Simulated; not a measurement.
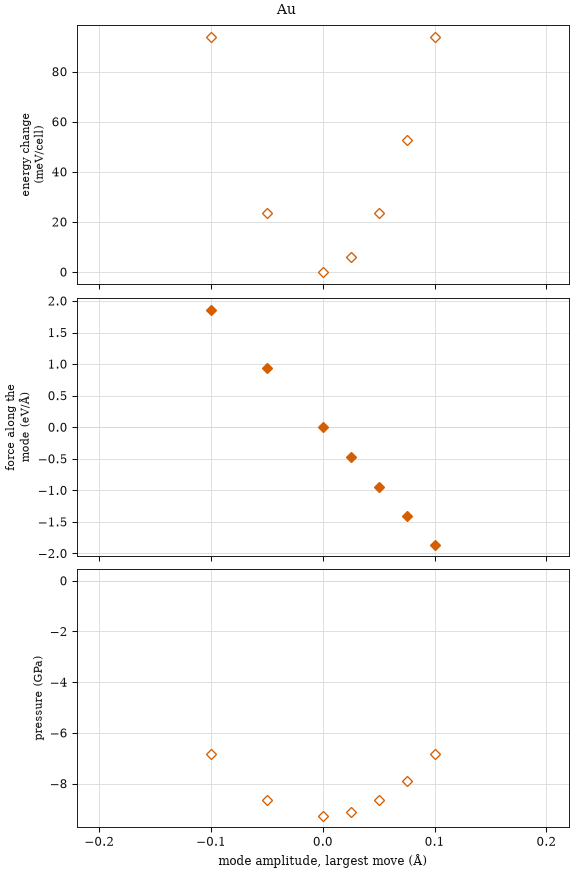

The figure shows the energy change, force along the mode and pressure against mode amplitude for Au, space group Im-3m (No. 229).

The given structure:
```xyz
2
Lattice="0.0000 -3.3145 0.0000 -3.3145 0.0000 0.0000 0.0000 0.0000 -3.3145" Properties=species:S:1:pos:R:3 pbc="T T T"
Au   -1.6573   -1.6573   -1.6573
Au    0.0000    0.0000    0.0000
```

Displacement pattern for amplitude 1 (x, y, z for each atom, in the order of the cell):
| atom | x | y | z |
| --- | --- | --- | --- |
| Au1 | 0.00 | −1.00 | 0.00 |
| Au2 | 0.00 | 1.00 | 0.00 |

How it was computed, with an electronic-structure code: a normal mode of the cell frozen into a crystal at growing amplitude, by plane-wave density functional theory with PAW datasets, free energies less that of the undisturbed cell, pressure positive in compression; scalar-relativistic. Level: PBEsol, no spin polarisation.

```tsv
setting	value
wave cutoff	420 eV
k mesh	14×14×14
occupations	Gaussian
smearing width	0.15 eV
k shift	(0, 0, 0) (mesh steps)
start	as given
```

The points at mode amplitude −0.15, −0.05, 0.1 and 0.2 follow from computed ones by symmetry.

The points at mode amplitude −0.200 Å, −0.150 Å, 0.125 Å, 0.150 Å, 0.175 Å and 0.200 Å are left out of the plot. What values does the calculation give there?

| mode amplitude, largest move (Å) | energy change (meV/cell) | force along the mode (eV/Å) | pressure (GPa) |
| --- | --- | --- | --- |
| −0.200 | 366.8 | 3.57 | 0.200 |
| −0.150 | 208.9 | 2.74 | −3.869 |
| 0.125 | 145.9 | −2.30 | −5.499 |
| 0.150 | 208.9 | −2.74 | −3.869 |
| 0.175 | 282.6 | −3.16 | −1.965 |
| 0.200 | 366.8 | −3.57 | 0.200 |

Caveats: reference crystal is not relaxed.

Cost: 9 of the runs behind this (PBEsol single point; inputs of 2 atoms) took 2.5 to 4.2 s of wall time each (median 4.1 s), on 2 threads of Arm Neoverse V2. Launch command: `dft run input.yaml --threads 2 --pin off --max-ram 5120MiB --backend cpu --events-out ev --progress --plain --runs-dir out`. The hosts were shared with other jobs. The program was a development build.
